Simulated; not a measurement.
**AlNi$_{2}$: single-point calculation**

AlNi$_{2}$ (P1, 12 atoms in the cell), computed with DFT PBE, scalar-relativistic, plane waves, PAW, no spin polarisation.

The structure derives from a Materials Project entry. It belongs to a series of runs on one base structure; here: the crystal above the cut slid by 0.2 of the vector 1 a1 + 0 a2 (4.024 Å). Figures and captions count atoms from 1; the log counts them from 0 in places.

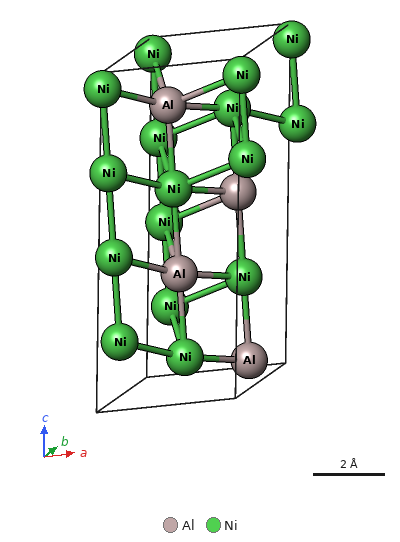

Figure 1. The structure as given in the input (ball-and-stick view of the cell of the calculation, set on other vectors, seen slightly off an axis). An atom can appear more than once, as a periodic image.

## Results in brief

```csv
quantity,value
outcome,converged
space group (tolerance 0.01 Å),P1 (1)
electrons treated,156
free energy,−48872.0460 eV
Fermi energy,15.021 eV
gap on the k-point mesh,none (metallic)
pressure,5.20 GPa
largest force (length of the vector),6.129 eV/Å
hardware,"2 threads of Intel Xeon @ 2.30GHz (Granite Rapids), 24 GiB of memory available, shared host"
wall time,2.9 min (CPU time 5.7 min)
peak memory,3.5 GiB
```

## Notes

The run has no spin polarisation, so a magnetic state may lie lower.

## Input file
```yaml
crystal:
  lattice:
    - [-4.0242581518, 0.0, 0.0]
    - [-2.0121290759, -3.4851097908, 0.0]
    - [-0.8048516304, 0.0, 9.9416260274]
  atoms:
    - { symbol: Al, position: [0.2043570568, 0.3333333333, 0.6448813827] }
    - { symbol: Al, position: [0.3043570568, 0.3333333333, 0.1448813827] }
    - { symbol: Al, position: [0.4763229432, 0.6666666667, 0.9517186173] }
    - { symbol: Al, position: [0.5763229432, 0.6666666667, 0.4517186173] }
    - { symbol: Ni, position: [0.1547667925, 0.3333333333, 0.8928327042] }
    - { symbol: Ni, position: [0.2547667925, 0.3333333333, 0.3928327042] }
    - { symbol: Ni, position: [0.5259132075, 0.6666666667, 0.7037672958] }
    - { symbol: Ni, position: [0.6259132075, 0.6666666667, 0.2037672958] }
    - { symbol: Ni, position: [-0.15966, 1.0, 0.7983] }
    - { symbol: Ni, position: [-0.05966, 1.0, 0.2983] }
    - { symbol: Ni, position: [0.89034, 1.0, 0.5483] }
    - { symbol: Ni, position: [0.99034, 1.0, 0.0483] }
basis:
  ecutwfc: 420
kpoints:
  mp_grid: { grid: [13, 13, 5] }
hamiltonian:
  xc: pbe
scf:
  occupations: { method: gaussian, width: 0.15 }
output:
  forces: true
  stress: true
  eigenvalues: true
  write_density: true
  write_potential: true
  elf: true
  volumetric_format: npy
```

Run as:
```bash
dft run input.yaml --threads 2 --pin off --max-ram 5120MiB --backend cpu --events-out ev --progress --plain --runs-dir out
```

## What the program printed
```
Engine: dft, x86_64-unknown-linux-gnu
Pseudopotentials: kind: paw
Pseudopotential: Al, paw, valence charge 3, recommended cutoff 420 eV (normal), Al.paw
Pseudopotential: Ni, paw, valence charge 18, recommended cutoff 420 eV (normal), Ni.paw
Functional definition: PBE
  parameter kappa = 0.804
  parameter beta = 0.06672455060314922
  exchange = pbe_x(kappa = kappa, mu = beta*pi^2/3)
  correlation = pbe_c(beta = beta)
Crystal: 12 atoms, lattice volume = 139.431 Å³
Basis set: ecut = 420 eV, 2751 PW (Γ), exchange–correlation on 54×54×144 points (8 copies of the dense FFT grid, shifted against one another)
Bands: 94, of which v1, the nominal top of the filled ones, is band 78 counted from 1 (77 counted from 0)
Symmetry: 1 space group operations
Space group: P1 (ITA 1), of the structure as read, at distance tolerance 5.2e-5 Å
k-points: 423 of 845 (time reversal used)
Non-local potential: Al, projectors of the file, l = 0: 2, l = 1: 2, l = 2: 1
Non-local potential: Ni, projectors of the file, l = 0: 3, l = 1: 2, l = 2: 3, l = 3: 1
PAW form: soft (Blöchl's): semilocal exchange-correlation on the pseudo side does not see the compensation charge
PAW one-centre angular grid: Al, 110 points (default); XC on 64 Gauss nodes
PAW one-centre angular grid: Ni, 590 points (default); XC on 64 Gauss nodes
Initial density: superposition of atomic densities (neutral atoms: chi_scale 0, normalization atom), corrected by the library's trained network
Initial wavefunctions: pseudopotential atomic-orbital guess
Functional: x = pbe(κ = 0.804, μ = 0.2195149727645171), c = pbe(β = 0.06672455060314922)
SCF iter   1: F=—  HF=-48872.056615 eV  |F-HF|=—  |Δ(HF+E_count)|=         —  Δρ=1.14e-2  dr2=1.54e-1  ethr=1.77e-3  ⟨swp⟩=5.1  Hψ=144345  notcnv=0  defer=443
preconditioner: auto → Kerker (q_TF=auto, 2.780 Å⁻¹)  [metal: Δε(μ)=0.001 eV  Ē_g=6.694 eV  σ=0.150 eV  W_gap=0.00  n_scr=50 (ndim 8)  ℏωp=30.2 eV  f_vac=0.000  D(μ)=6.90/eV (n_scr^D=50)]
SCF iter   2: F=—  HF=-48872.048056 eV  |F-HF|=—  |Δ(HF+E_count)|=   8.56e-3  Δρ=4.20e-3  dr2=2.64e-2  ethr=9.87e-5  ⟨swp⟩=1.4  Hψ=46942  notcnv=0  defer=489
SCF iter   3: F=—  HF=-48872.046274 eV  |F-HF|=—  |Δ(HF+E_count)|=   1.78e-3  Δρ=7.72e-4  dr2=1.71e-3  ethr=1.69e-5  ⟨swp⟩=1.8  Hψ=38115  notcnv=0  defer=489
SCF iter   4: F=—  HF=-48872.046190 eV  |F-HF|=—  |Δ(HF+E_count)|=   8.44e-5  Δρ=2.69e-4  dr2=1.86e-4  ethr=1.10e-6  ⟨swp⟩=2.0  Hψ=43121  notcnv=0  defer=489
SCF iter   5: F=—  HF=-48872.046183 eV  |F-HF|=—  |Δ(HF+E_count)|=   6.97e-6  Δρ=2.18e-4  dr2=6.56e-5  ethr=1.20e-7  ⟨swp⟩=2.0  Hψ=51864  notcnv=0  defer=489
SCF iter   6: F=—  HF=-48872.046045 eV  |F-HF|=—  |Δ(HF+E_count)|=   1.38e-4  Δρ=4.99e-5  dr2=9.44e-6  ethr=4.20e-8  ⟨swp⟩=2.1  Hψ=52005  notcnv=0  defer=489
SCF iter   7: F=—  HF=-48872.046045 eV  |F-HF|=—  |Δ(HF+E_count)|=   2.77e-7  Δρ=1.35e-5  dr2=8.18e-7  ethr=6.05e-9  ⟨swp⟩=1.0  Hψ=36597  notcnv=0  defer=489
SCF iter   8: F=—  HF=-48872.046045 eV  |F-HF|=—  |Δ(HF+E_count)|=   6.25e-8  Δρ=6.60e-6  dr2=1.18e-7  ethr=5.24e-10  ⟨swp⟩=2.0  Hψ=48717  notcnv=0  defer=489
SCF iter   9: F=-48872.046045 eV  HF=-48872.046045 eV  |F-HF|=7.14e-9  |Δ(HF+E_count)|=   8.12e-9  Δρ=2.42e-6  dr2=7.46e-9  ethr=6.41e-11  ⟨swp⟩=12.2  Hψ=267552  notcnv=0
SCF 1 converged in 9 iterations: F = -48872.046045 eV  dr2 = 7.46e-9
  greatest PAW one-centre occupation: 1.001 electrons in one spin orbital (limit 2), on the Ni atom at site 11 (counted from 0), in its partial waves of l = 1
SCF converged after 9 iterations
Free energy (F): -48872.046045 eV
Harris-Foulkes:  -48872.046045 eV  (|F-HF|=7.14e-9)
Internal energy: -48871.967555 eV  (E = F + TS)
E sigma→0 (E₀):  -48872.006800 eV
Entropy (-TS):   -0.078489 eV (-6.541 meV/atom)
Fermi energy:    15.021239 eV
--- Per-component energies (eV) ---
  E_band       = -2588.082694
  E_kinetic    = 2380.925080
  E_local      = -33680.947987  (includes V_loc(G=0)·N_el)
  E_nonlocal   = 5144.755248
  E_hartree    = 14413.327961
  E_xc         = -844.704930
  E_vxc        = -1000.255620  (∫ρ·V_xc dr)
  E_paw        = -14930.316716  (= ΣΔE_a)
  E_vpaw       = -4259.214506  (= ΣTr[D̂ρ^β])
  E_aug_tail   = 0.003784  (compensation charges beyond the density's cutoff)
  E_ewald      = -21355.009996
  E_smearing   = -0.078489  (= −TS)
  E_closure    = -0.000000  (closes the sum)
  Σ components = -48872.046045   (vs F -48872.046045, Δ=0.00e0)
--- Forces (eV/Å), atoms counted from 1 ---
  atom   1  Al     0.00614628     0.00095840     0.05163682
  atom   2  Al     0.75241283     0.35934123     0.46795884
  atom   3  Al    -4.36515303     2.89866573    -3.17927650
  atom   4  Al     0.00069334    -0.00483130    -0.02910806
  atom   5  Ni    -0.77353242    -0.83459715    -0.89651745
  atom   6  Ni    -0.00748547     0.01736331    -0.00638649
  atom   7  Ni    -0.00778538     0.01059029    -0.00321283
  atom   8  Ni     0.07939280     0.02396246    -0.21049635
  atom   9  Ni    -0.16785638    -0.01835241     0.37695642
  atom  10  Ni     0.07521240     0.00064556    -0.03568858
  atom  11  Ni     0.05442540    -0.00515781    -0.02737027
  atom  12  Ni     4.35353136    -2.44859658     3.49150460
  max |Σ_I F_I| component: 8.25e-6 eV/Å
--- Stress (GPa, compression-positive) ---
        6.651080      -4.127376       7.403985
       -4.127377       5.591825      -1.464441
        7.403985      -1.464441       3.350718
  P = ⅓ Tr σ = 5.1979 GPa (51.979 kbar)
--- Band table (eV; the first three rows and the last of 423) ---
  k-point 0: bands = ["-88.2062", "-88.1214", "-88.0521", "-88.0216", "-88.0154", "-88.0031", "-87.7901", "-87.7648", "-48.8312", "-48.6156", "-48.5445", "-48.5397", "-48.5090", "-48.4948", "-48.4869", "-48.4688", "-48.4617", "-48.4551", "-48.4480", "-48.4473", "-48.4302", "-48.4191", "-48.4098", "-48.4069", "-48.4043", "-48.3682", "-48.2125", "-48.1857", "-48.1812", "-48.1710", "-48.1635", "-48.1404", "4.6510", "5.8659", "6.5373", "9.8199", "9.9986", "11.1863", "11.2972", "11.3584", "11.3943", "11.4740", "11.6190", "11.6454", "11.7473", "11.8313", "12.0150", "12.1129", "12.1507", "12.2930", "12.3786", "12.4330", "12.4694", "12.5438", "12.5897", "12.7589", "13.0451", "13.2511", "13.5019", "13.5227", "13.6065", "13.6217", "13.6563", "13.6920", "13.7582", "13.9202", "14.0415", "14.1568", "14.2148", "14.3217", "14.3542", "14.3581", "14.3782", "14.4148", "14.4534", "14.5603", "15.5617", "17.8868", "18.0637", "18.4158", "18.5697", "18.8567", "18.8716", "18.9539", "19.1369", "19.3346", "19.5838", "19.8657", "20.1789", "20.3470", "20.5923", "20.6457", "21.0448", "21.0765"]
  k-point 1: bands = ["-88.2062", "-88.1214", "-88.0521", "-88.0216", "-88.0154", "-88.0031", "-87.7901", "-87.7648", "-48.8312", "-48.6156", "-48.5445", "-48.5397", "-48.5089", "-48.4947", "-48.4871", "-48.4688", "-48.4617", "-48.4550", "-48.4479", "-48.4474", "-48.4302", "-48.4191", "-48.4098", "-48.4069", "-48.4043", "-48.3682", "-48.2123", "-48.1857", "-48.1812", "-48.1710", "-48.1635", "-48.1404", "4.7120", "5.5750", "6.9281", "9.1602", "10.5210", "11.1826", "11.2964", "11.3633", "11.3791", "11.4822", "11.6091", "11.6284", "11.7402", "11.8111", "12.0555", "12.1269", "12.1603", "12.3083", "12.3805", "12.4393", "12.4748", "12.5292", "12.5699", "12.6990", "13.0365", "13.2459", "13.4986", "13.5275", "13.6048", "13.6397", "13.6730", "13.7056", "13.7926", "13.9150", "14.0560", "14.1372", "14.2230", "14.3347", "14.3539", "14.3585", "14.3787", "14.4193", "14.4554", "14.5525", "15.7284", "17.8833", "18.0780", "18.2326", "18.4768", "18.5599", "18.8677", "18.8861", "19.1361", "19.2472", "19.5899", "19.6617", "20.2841", "20.4533", "20.6582", "20.7863", "21.0619", "21.3088"]
  k-point 2: bands = ["-88.2062", "-88.1214", "-88.0521", "-88.0216", "-88.0154", "-88.0031", "-87.7901", "-87.7648", "-48.8312", "-48.6156", "-48.5445", "-48.5397", "-48.5087", "-48.4945", "-48.4875", "-48.4688", "-48.4617", "-48.4550", "-48.4479", "-48.4474", "-48.4302", "-48.4191", "-48.4098", "-48.4069", "-48.4043", "-48.3682", "-48.2121", "-48.1858", "-48.1812", "-48.1710", "-48.1636", "-48.1404", "4.8931", "5.1898", "7.6076", "8.3732", "10.9068", "11.1521", "11.2795", "11.3722", "11.3743", "11.4647", "11.6033", "11.6130", "11.7194", "11.7878", "12.0932", "12.1481", "12.2425", "12.3258", "12.3771", "12.4329", "12.4631", "12.4935", "12.5270", "12.6431", "13.0215", "13.2279", "13.4840", "13.5369", "13.6034", "13.6641", "13.7073", "13.7382", "13.8371", "13.9027", "14.0819", "14.1219", "14.2133", "14.3502", "14.3540", "14.3643", "14.3811", "14.4314", "14.4528", "14.5404", "16.2591", "17.1615", "17.9785", "18.1468", "18.4194", "18.4755", "18.8481", "18.8954", "19.0777", "19.1534", "19.5981", "19.6272", "20.4543", "20.5790", "20.6942", "20.7983", "21.0273", "21.3015"]
  k-point 422: bands = ["-88.2061", "-88.1214", "-88.0519", "-88.0214", "-88.0152", "-88.0029", "-87.7906", "-87.7653", "-48.8315", "-48.6162", "-48.5460", "-48.5403", "-48.5095", "-48.4962", "-48.4872", "-48.4722", "-48.4640", "-48.4554", "-48.4480", "-48.4468", "-48.4288", "-48.4197", "-48.4113", "-48.4044", "-48.4036", "-48.3678", "-48.2089", "-48.1838", "-48.1795", "-48.1731", "-48.1653", "-48.1382", "7.3760", "8.0034", "8.0773", "8.9017", "9.1563", "9.9606", "10.0527", "11.0750", "11.2215", "11.3290", "11.5849", "11.8268", "11.8655", "12.0656", "12.1935", "12.3473", "12.3574", "12.4733", "12.5550", "12.6325", "12.6553", "12.6891", "12.7815", "12.8299", "12.8762", "12.9922", "13.0162", "13.1268", "13.2347", "13.3157", "13.3676", "13.3934", "13.4617", "13.4815", "13.7742", "13.9043", "13.9884", "14.1233", "14.2091", "14.2480", "14.2828", "14.3107", "14.3674", "14.4040", "14.5513", "14.6759", "14.7176", "14.9054", "15.3787", "15.7006", "16.8096", "17.1826", "18.6180", "18.8154", "19.0254", "19.5086", "19.9788", "20.8788", "21.9309", "22.4897", "22.5946", "23.4606"]
```

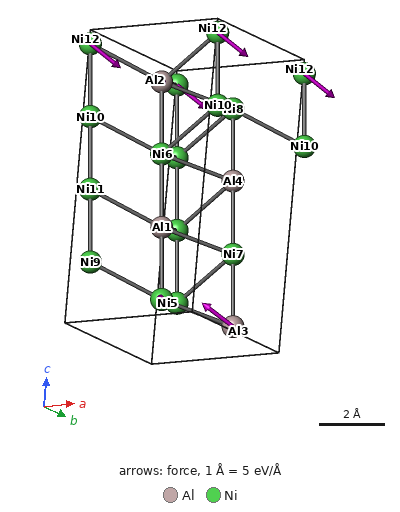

Figure 2. Forces on the atoms as pink arrows (ball-and-stick view of the cell of the calculation, set on other vectors, seen at an oblique angle; atoms are numbered from 1 in the order of the input); the smallest are left out. The largest act on Al3 (6.13 eV/Å); Ni12 (6.09 eV/Å). The geometry is not a stationary point of this energy.

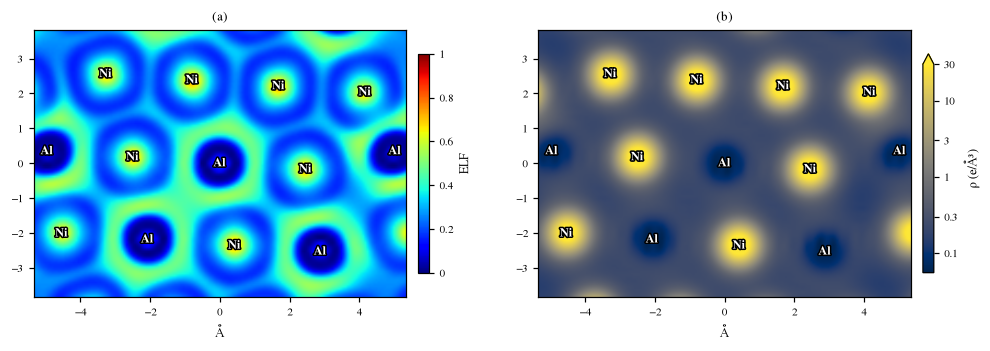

Figure 3. (a) electron localisation function; (b) valence charge density (pseudo) on the (11̄0) plane of the conventional cell. Atoms in the plane: Al and Ni. Al–Ni (1.93 Å): ρ is about 0.74 e/Å³ halfway; the ELF is about 0.40 at the midpoint (nearly free electrons, as in a simple metal). Ni–Ni (2.49 Å): ρ is about 0.32 e/Å³ halfway; the ELF is about 0.25 at the midpoint (no localised pair between them). Away from the nuclei the density in this plane falls to 0.15 e/Å³ at its lowest. The strong features right at Ni lie inside the PAW spheres (semicore, d or f shells) and say nothing about bonding. The fields are those of the smooth PAW valence density.

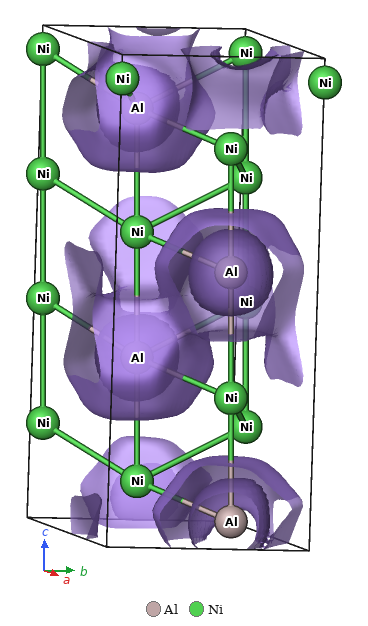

Figure 4. Isosurface of the electron localisation function at 0.4 (purple), seen slightly off an axis. Core shells and regions of very low density are left out. Sticks mark near contacts. The outline is the cell set on symmetry axes. The ELF exceeds this value in channels that run through the cell in one direction and sheets that run through the cell in two directions, counted in one cell of 12 atoms. Along the contacts the grid gives the following. Ni–Ni (2.28 Å): the ELF is about 0.30 at the midpoint (no localised pair between them).

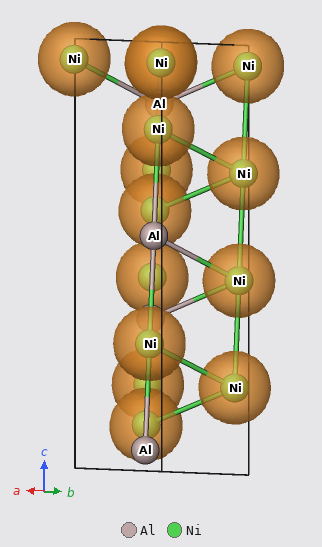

Figure 5. Isosurface of the valence charge density (pseudo) at 0.8 e/Å³ (orange), seen along [110]. Sticks mark near contacts. The outline is the cell set on symmetry axes. At this value the density breaks into separate islands; it holds about 80 % of the electrons treated as valence (semicore included). It is pinched off along the Al–Ni (1.93 Å), Ni–Ni (2.28 Å), Al–Al (2.55 Å) and Ni–Ni (2.49 Å) contacts. On the grid the lowest density along these lines, outside the cores, is 0.62 e/Å³ (Al–Ni, 1.93 Å), 0.5 e/Å³ (Ni–Ni, 2.28 Å), 0.26 e/Å³ (Al–Al, 2.55 Å) and 0.32 e/Å³ (Ni–Ni, 2.49 Å).
